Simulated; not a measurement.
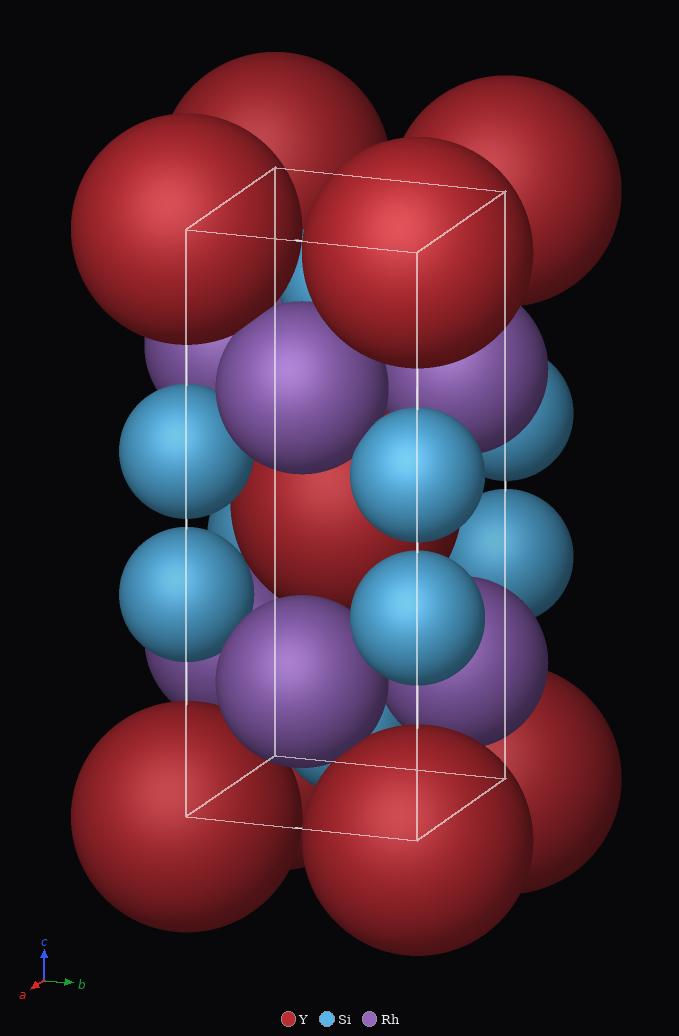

The image is a space-filling drawing of a crystal, viewed slightly off an axis. The edges of the conventional unit cell are marked.

YSi$_{2}$Rh$_{2}$, ThCr₂Si₂ type, space group I4/mmm (No. 139), a = 4.058 Å, b = 4.058 Å, c = 10.005 Å, α = 90.00°, β = 90.00°, γ = 90.00°. The starting point was a structure as deposited in the Crystallography Open Database. Earlier steps of the study may have refined or changed the cell and positions. It went into a calculation with the program.

This one geometry was computed with an electronic-structure code (DFT, plane waves, PAW) at four levels of theory: r2SCAN, PBE, LDA and PBE with spin-orbit coupling.

Which level gives the highest pressure at this volume, and what does that say about its equilibrium volume?

Answer. Highest: PBE (0.0 GPa) and PBE with spin-orbit coupling (0.0 GPa), which points to the largest equilibrium volume. Lowest, with the smallest volume: LDA (-8.8 GPa). Levels within 0.5 GPa of each other can't be told apart.

How does the band gap change with the level of theory?

Answer. All levels give a metal.

Collect the results in a table.

Answer.
| level | cutoff (eV) | k-mesh of the run's cell | gap (eV) | pressure (GPa) |
| --- | --- | --- | --- | --- |
| r2SCAN | 500 | 12×12×12 | metal | -2.5 |
| PBE | 420 | 12×12×12 | metal | 0.0 |
| LDA | 420 | 12×12×12 | metal | -8.8 |
| PBE with spin-orbit coupling | 420 | 12×12×12 | metal | 0.0 |

Gaps are taken on the k-mesh, the band path or extra points of each run.

Wall time of the runs with 5 atoms in the input: LDA single point, 2.4 min; PBE single point, 2.5 min; r2SCAN single point, 4.1 min; PBE single point with spin-orbit coupling, 6.5 min. They ran on one thread of Arm Neoverse V1. Launch command: `dft run input.yaml --threads 1 --pin off --max-ram 2560MiB --backend cpu --events-out ev --progress --plain --runs-dir out`. This isn't a like-for-like benchmark. The hosts were shared, and the program was a development build.
